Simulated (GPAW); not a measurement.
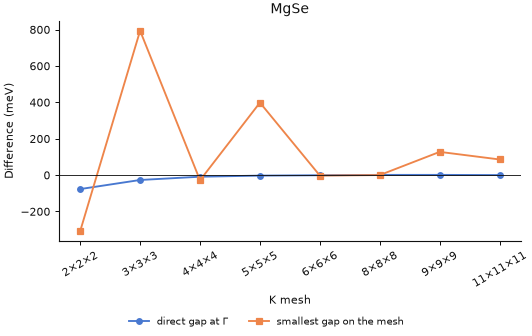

Gaps of rocksalt MgSe, space group Fm-3m, 2 atoms in the primitive cell (cubic a = 5.451 Å) as the k mesh is raised, all else fixed. The plot shows differences from the last run, and for the smallest gap from the finest mesh that holds both band edges. The cell is at 4 GPa in RPBE. Method: RPBE, the program's PAW data sets (release 1.2.1) made for this functional, no spin polarisation, no spin-orbit coupling, 800 eV cutoff, Fermi-Dirac smearing of 0.05 eV (GPAW 26.7.0).

Question: How well are these gaps converged with the k mesh?

Answer: The direct gap at Γ starts −77 meV from the last run and stays within 10 meV of it from 4×4×4 on. The smallest gap needs the band edges (Γ and X) on the mesh. The meshes that have them give 1.645 eV (2×2×2), 1.924 eV (4×4×4), 1.950 eV (6×6×6) and 1.953 eV (8×8×8), the last being the best value; the others give 2.746 eV (3×3×3), 2.351 eV (5×5×5), 2.080 eV (9×9×9) and 2.039 eV (11×11×11).

| k mesh | direct gap at Γ (eV) | smallest gap on the mesh (eV) |
| --- | --- | --- |
| 2×2×2 | 2.696 | 1.645 |
| 3×3×3 | 2.746 | 2.746 |
| 4×4×4 | 2.764 | 1.924 |
| 5×5×5 | 2.770 | 2.351 |
| 6×6×6 | 2.772 | 1.950 |
| 8×8×8 | 2.774 | 1.953 |
| 9×9×9 | 2.774 | 2.080 |
| 11×11×11 | 2.773 | 2.039 |

Spin-orbit coupling is left out, which matters for Se. LDA, GGA and most meta-GGA functionals understate gaps.

Timing: 8 timed runs behind this took 4.8 to 39 s of wall time each (median 11 s), on one thread of Arm Neoverse V1. The hosts were shared with other jobs.
